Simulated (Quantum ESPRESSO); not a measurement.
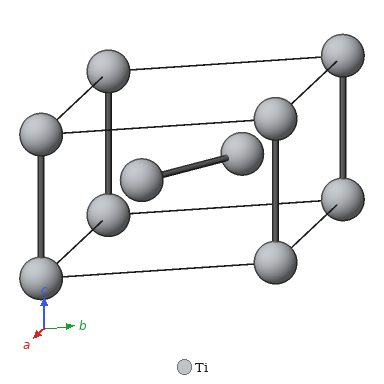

System: Ti, space group P6/mmm (No. 191). The picture shows the conventional cell.

Input file:
```
&CONTROL
  calculation = 'scf'
  prefix = 'pwscf'
  outdir = './tmp'
  pseudo_dir = './pseudo'
  tprnfor = .true.
  tstress = .true.
  disk_io = 'nowf'
/
&SYSTEM
  ibrav = 0
  nat = 3
  ntyp = 1
  ecutwfc = 55
  ecutrho = 440
  nbnd = 26
  occupations = 'smearing'
  smearing = 'fd'
  degauss = 0.00367493
/
&ELECTRONS
  conv_thr = 6d-10
  electron_maxstep = 120
  mixing_beta = 0.5
/
ATOMIC_SPECIES
Ti    47.8670 ti_pbe_v1.4.uspp.F.UPF
CELL_PARAMETERS angstrom
   4.5673748306    0.0000000000    0.0000000000
  -2.2836874153    3.9554626319    0.0000000000
   0.0000000000    0.0000000000    2.8262442700
ATOMIC_POSITIONS crystal
Ti     0.6666666667    0.3333333333    0.5000000000
Ti     0.3333333333    0.6666666667    0.5000000000
Ti     0.0000000000    0.0000000000    0.0000000000
K_POINTS automatic
7 7 9 0 0 0
```

Run as:
```bash
OMP_NUM_THREADS=1 pw.x -in pw.in > pw.out
```

Method: plane-wave DFT, no spin polarisation; energies at scaled volumes of the given cell, shape and fractions fixed, counted from the fit's minimum, third-order Birch-Murnaghan fit (Quantum ESPRESSO 7.5). Level: PBE.

```csv
setting,value
k mesh,7×7×9
occupations,Fermi–Dirac
smearing width,0.05 eV
potentials,SSSP 1.3 efficiency PBE
wave cutoff,748.3 eV
density cutoff,5987 eV
```

What does the calculation give for the energy and pressure against volume? The volume takes the values 16.00, 16.34, 16.68, 17.02, 17.36, 17.70, 18.04 Å³/atom.

A third-order Birch–Murnaghan fit gives V0 = 17.14 Å³/atom, B0 = 112 GPa and B′ = 3.6. The energy is 29.59 meV/atom at volume 16.00 Å³/atom and 15.38 meV/atom at 18.04 Å³/atom; the lowest computed point is at volume 17.02 Å³/atom (0.29 meV/atom), and no other minimum shows. The pressure falls from 8.76 GPa at volume 16.00 Å³/atom to −5.26 GPa at 18.04 Å³/atom, and changes sign near 17.14 Å³/atom.

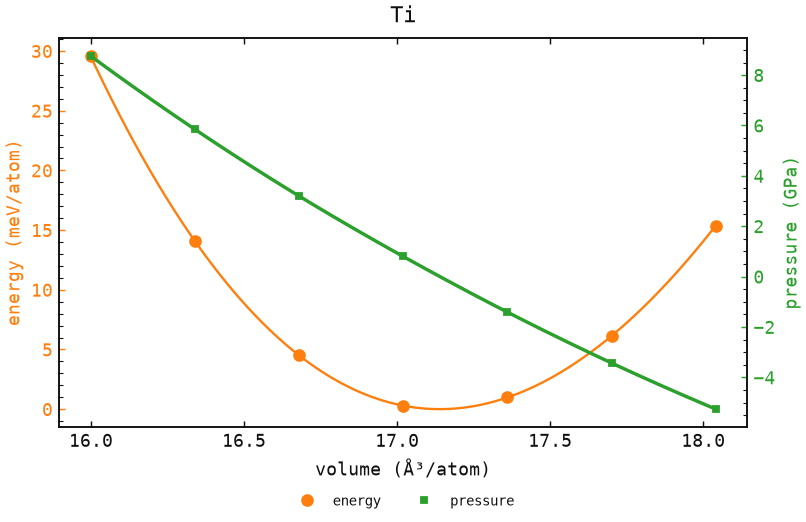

Caveats: the atomic fractions, and in a volume scan the shape, are frozen while scaling, which makes layered, chain and framework solids too stiff.

Time and hardware: the PBE equation of state behind this (3 atoms in its input) took 2.8 min of wall time on one thread of AMD EPYC 9R45 (Zen 5). The host was shared with other jobs, which can slow a run.
